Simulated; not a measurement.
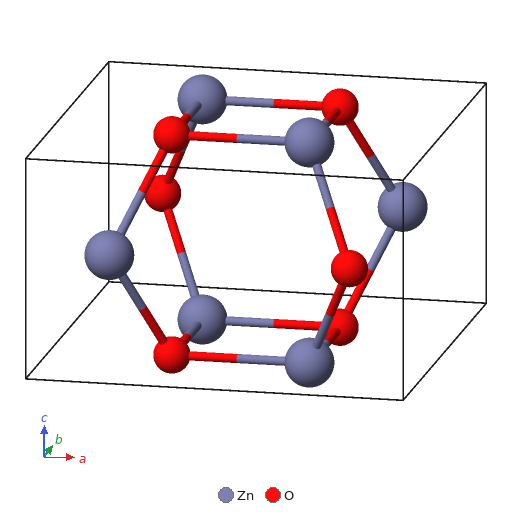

System: ZnO, space group P4_2/mnm (No. 136). The picture shows the cell.

Structure:
```yaml
crystal:
  lattice:
    - [5.51313, 0.00000, 0.00000]
    - [0.00000, 5.51313, 0.00000]
    - [0.00000, 0.00000, 3.24879]
  atoms:
    - { symbol: Zn, position: [0.18179, 0.18179, 0.50000] }
    - { symbol: Zn, position: [0.81821, 0.81821, 0.50000] }
    - { symbol: Zn, position: [0.68179, 0.31821, 0.00000] }
    - { symbol: Zn, position: [0.31821, 0.68179, 0.00000] }
    - { symbol: O, position: [0.81748, 0.18252, 0.50000] }
    - { symbol: O, position: [0.18252, 0.81748, 0.50000] }
    - { symbol: O, position: [0.68252, 0.68252, 0.00000] }
    - { symbol: O, position: [0.31748, 0.31748, 0.00000] }
```

How it was computed, with an electronic-structure code: Born effective charges by linear response at the zone centre, in units of the proton charge, Cartesian axes of the given cell; DFT, r2SCAN, plane waves, PAW. Level: r2SCAN, no spin polarisation.

periodic directions 3; potentials PAW; wave cutoff 500 eV; k mesh 4×4×6.

Predict the mean Born effective charge of each atom. The cases: Zn 1; Zn 2; Zn 3; Zn 4; O 1; O 2; O 3; O 4.

All are equal in size, 2.08 e, and the charges add up to 0.00 e. The diagonal components of each atom differ by at most 0.10 e. The Born charge xx, in e, is 2.045 for Zn 1, 2.045 for Zn 2, 2.045 for Zn 3, 2.045 for Zn 4, −2.045 for O 1, −2.045 for O 2, −2.045 for O 3 and −2.045 for O 4. The Born charge zz, in e, is 2.146 for Zn 1, 2.146 for Zn 2, 2.146 for Zn 3, 2.146 for Zn 4, −2.146 for O 1, −2.146 for O 2, −2.146 for O 3 and −2.146 for O 4.

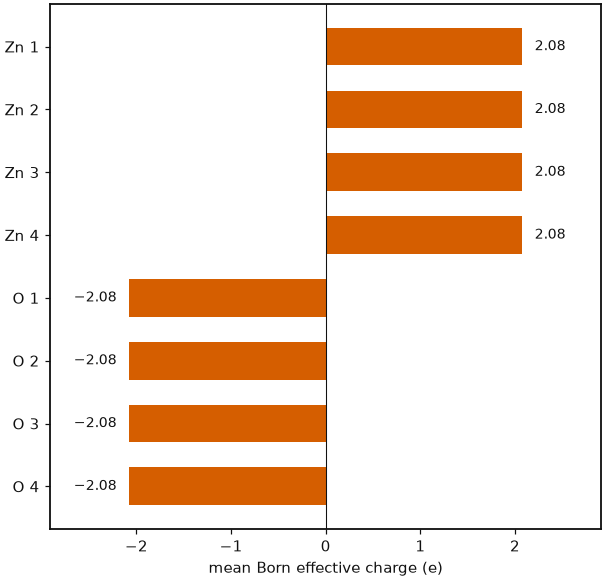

Timing: the run behind this (8 atoms in its input) took 83 s on 4 threads of Intel Xeon 6975P-C (Granite Rapids), with a peak memory of 1.9 GiB. The command was `dft run input.yaml --threads 4 --pin off --max-ram 6451MiB --backend cpu --events-out ev --progress --plain --runs-dir out`. The host was shared, and the program was a development build.
